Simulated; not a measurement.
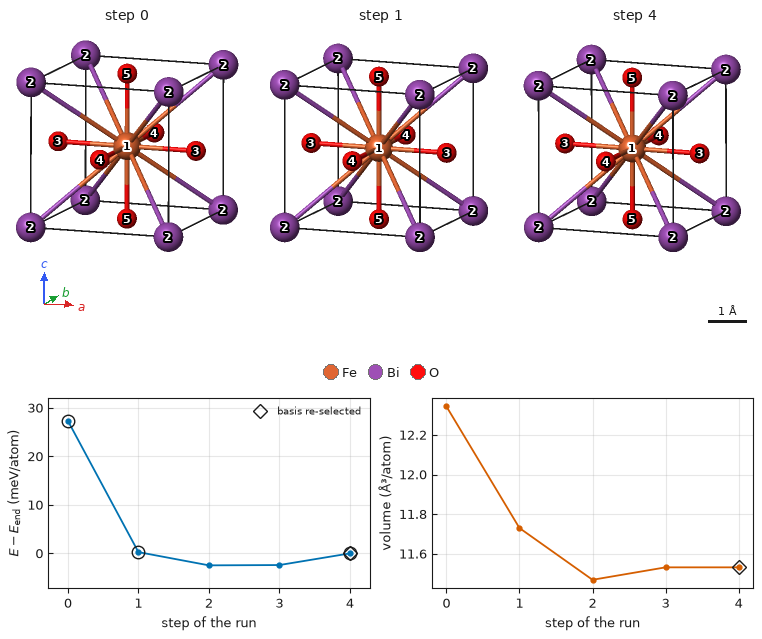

Frames of a relaxation of a crystal of FeBiO3 (set up in R-3m) (coarse preliminary run), marked on the history of the run. A ball-and-stick model of the cell of the calculation, seen slightly off an axis.

All numbers below come from an electronic-structure code, DFT PBE, scalar-relativistic, plane waves, PAW. Settings: plane-wave cutoff 420 eV; k-point mesh 6 × 6 × 6; occupations gaussian; smearing width 0.1 eV; collinear spin; cell and atoms relaxed; force threshold 0.05 eV/Å; at most 80 steps.

### What happens along the run?

The energy falls by 27.3 meV per atom in 3 accepted moves (4 points after the start). All forces vanish by symmetry, so only the cell relaxes. Pressure: −9.20 GPa at the start and −0.31 GPa at the end. The SCF was repeated once at an unchanged geometry on a basis and grid sized afresh for the cell, which shifted the energy by 2.4 meV per atom at most. The atoms keep their places relative to the cell (all moves are under 0.005 Å). Cell: a = b = c 3.952 → 3.863 Å (−2.2 %), α 89.6° → 90.0°, β 89.6° → 90.0°, γ 89.6° → 90.0°. Volume −6.6 %. Near-neighbour distances that change, for instance: Fe1–Bi2 3.446 → 3.347 Å, Fe1–Bi2 (another image) 3.415 → 3.345 Å, Fe1–O3 1.976 → 1.932 Å. Within 0.06 Å the space group is Pm-3m at the start and Pm-3m at the end; at a tighter tolerance it can be lower. Cost: 27 s on 2 threads of Arm Neoverse V2, on a shared host, peak memory 0.42 GiB. Energy changes below include the shifts from bases selected anew. From step 0 to 1: volume −5.0 %, energy −27.1 meV per atom. From step 1 to 4: volume −1.7 %, energy −0.3 meV per atom.

```
step  E − E(0), meV/atom  pressure, GPa  volume, Å³/atom                      note
   0                0.00          -9.20           12.344                          
   1              -27.05          -2.89           11.730                          
   2              -29.78           1.02           11.469                          
   3              -29.72           0.02           11.532                          
   4              -27.32          -0.31           11.532  same geometry, new basis
```
